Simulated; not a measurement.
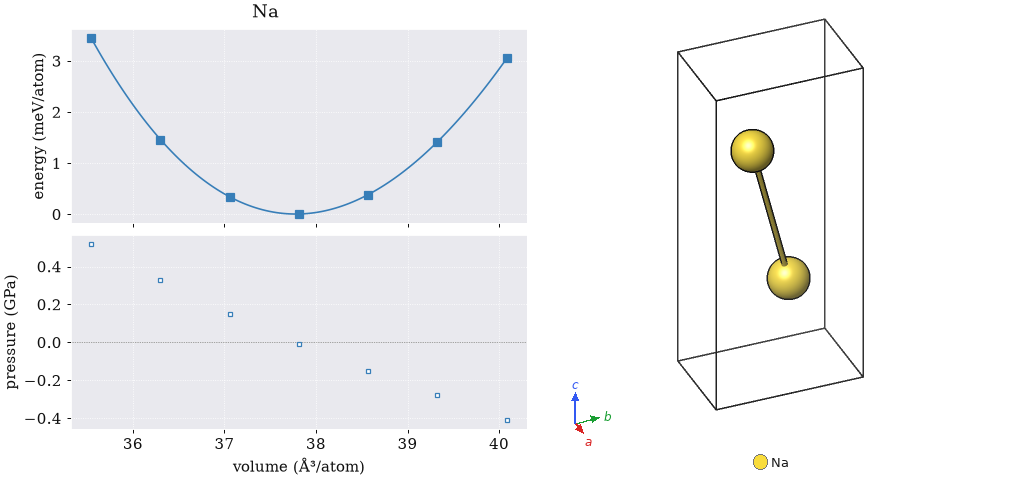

The plot gives the computed energy and pressure against volume for Na, space group P6_3/mmc (No. 194). The conventional cell is drawn beside the plot.

Cell as given: a = 3.767 Å, b = 3.767 Å, c = 6.154 Å, α = 90.00°, β = 90.00°, γ = 120.00°; 2 atoms.

How it was computed, with an electronic-structure code: plane-wave DFT, no spin polarisation; energies at scaled volumes of the given cell, shape and fractions fixed, counted from the fit's minimum, third-order Birch-Murnaghan fit. Level: r2SCAN.

| setting | value |
| --- | --- |
| k mesh | 8×8×5 |
| occupations | Fermi–Dirac |
| smearing width | 0.05 eV |
| potentials | built-in PAW |
| wave cutoff | 500 eV |
| density cutoff | 2000 eV |

**What equilibrium volume and bulk modulus follow from the curve?**

A third-order Birch–Murnaghan fit gives V0 = 37.78 Å³/atom, B0 = 7.6 GPa and B′ = 3.6.

**Read off the course of the pressure.**

It falls from 0.52 GPa at volume 35.54 Å³/atom to −0.41 GPa at 40.08 Å³/atom, and changes sign near 37.77 Å³/atom.

Note: the atomic fractions, and in a volume scan the shape, are frozen while scaling, which makes layered, chain and framework solids too stiff.

The computed values:

```csv
volume (Å³/atom),energy (meV/atom),pressure (GPa)
35.54,3.45,0.52
36.30,1.46,0.33
37.06,0.34,0.15
37.81,0.00,-0.01
38.57,0.38,-0.15
39.33,1.42,-0.28
40.08,3.05,-0.41
```

Time and hardware: a run of the r2SCAN equation of state behind this (2 atoms in its input) took 18 s (wall time) on 2 threads of Arm Neoverse V1. The host was shared with other jobs. The program was a development build.
